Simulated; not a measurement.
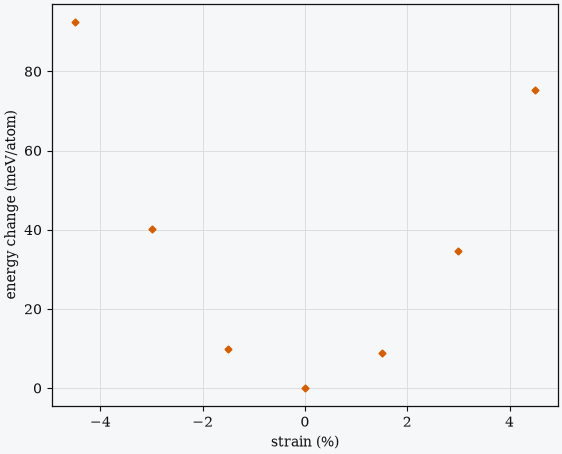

The plot gives the computed energy change against strain for Si₂Mo, space group I4/mmm (No. 139).

Starting cell:
```
CELL_PARAMETERS angstrom
3.19007 0.00000 0.00000
0.00000 3.19007 0.00000
0.00000 0.00000 7.82138
ATOMIC_POSITIONS crystal
Si 0.00000 0.00000 0.33506
Si 0.50000 0.50000 0.16494
Si 0.50000 0.50000 0.83506
Si 0.00000 0.00000 0.66494
Mo 0.00000 0.00000 0.00000
Mo 0.50000 0.50000 0.50000
```

Method: energy, stress and cell of a relaxed crystal along a series of strains, atoms and what the cell freedom names relaxed within the symmetry; stress is positive in compression; plane waves with PAW datasets, Γ-centred k mesh; energies extrapolated to zero smearing. Level: PBEsol, no spin polarisation.

```tsv
setting	value
wave cutoff	420 eV
k mesh	12×12×6
occupations	Gaussian
smearing width	0.1 eV
strain kind	biaxial in the ab plane
cell freedom	length and tilt of c free
```

From this curve and the settings, what does the calculation give for the volume change, c/a and stress xx at the same points?

The volume change rises from −6.88 % at strain −4.5 % to 7.69 % at 4.5 %. The c/a falls from 2.6213 at strain −4.5 % to 2.3137 at 4.5 %. The stress xx falls from 26.44 GPa at strain −4.5 % to −18.59 GPa at 4.5 %, and changes sign near 0.0 %.

| strain (%) | volume change (%) | c/a | stress xx (GPa) |
| --- | --- | --- | --- |
| −4.5 | −6.88 | 2.6213 | 26.44 |
| −3.0 | −4.69 | 2.5603 | 16.77 |
| −1.5 | −2.42 | 2.5035 | 8.05 |
| 0.0 | 0.00 | 2.4518 | 0.04 |
| 1.5 | 2.48 | 2.4028 | −7.04 |
| 3.0 | 5.05 | 2.3570 | −13.24 |
| 4.5 | 7.69 | 2.3137 | −18.59 |

Limits of the calculation: given cell holds a small stress on this mesh.

Wall times with 6 atoms in the input: PBEsol single point, 11 s on one thread of Intel Xeon Platinum 8375C (Ice Lake); PBEsol cell relaxation (6 runs), 59 s to 1.7 min each on one thread of Arm Neoverse V1. Launch command: `dft run input.yaml --threads 1 --pin off --max-ram 2560MiB --backend cpu --events-out ev --progress --plain --runs-dir out`. This isn't a like-for-like benchmark. The hosts were shared with other jobs. The program was a development build.
